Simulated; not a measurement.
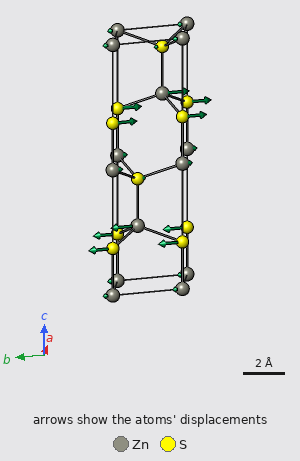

The lowest optical mode of solid ZnS, space group P6₃mc (No. 186), at the zone centre. The green arrows are the displacements of the atoms (eigenvector over the root of the mass), of arbitrary overall length and sign. Style: ball-and-stick. Shown: the cell of the calculation, from a free direction.

Computed with an electronic-structure code, DFT r2SCAN, scalar-relativistic, plane waves, PAW. (plane-wave cutoff 500 eV; k-point mesh 6 × 6 × 2; occupations gaussian; smearing width 0.05 eV; no spin polarisation)

Frequencies are those without the non-analytic (LO–TO) term.

Is this crystal at a minimum with respect to the drawn distortion?

Yes: this softest mode has a real frequency, and so have all others here. That speaks for this wave vector alone: the rest of the zone isn't judged here. This is the E₂ mode (doubly degenerate; one member of the set is drawn) at 57 cm⁻¹, the lowest optical level, Raman-active by symmetry. All motion is along b; atoms of one kind move against one another, with no net shift of any sublattice; it mainly bends the S–Zn bonds; the kinetic energy is shared as Zn 72 %, S 28 %.

Cost: a run of the r2SCAN phonon calculation behind this took 3.3 min of wall time on 2 threads of Arm Neoverse V2, with a peak memory of 1.1 GiB. The command was `dft run input.yaml --threads 2 --pin off --max-ram 5120MiB --backend cpu --events-out ev --progress --plain --runs-dir out`. The host was shared, so the time is rough. The program was a development build.
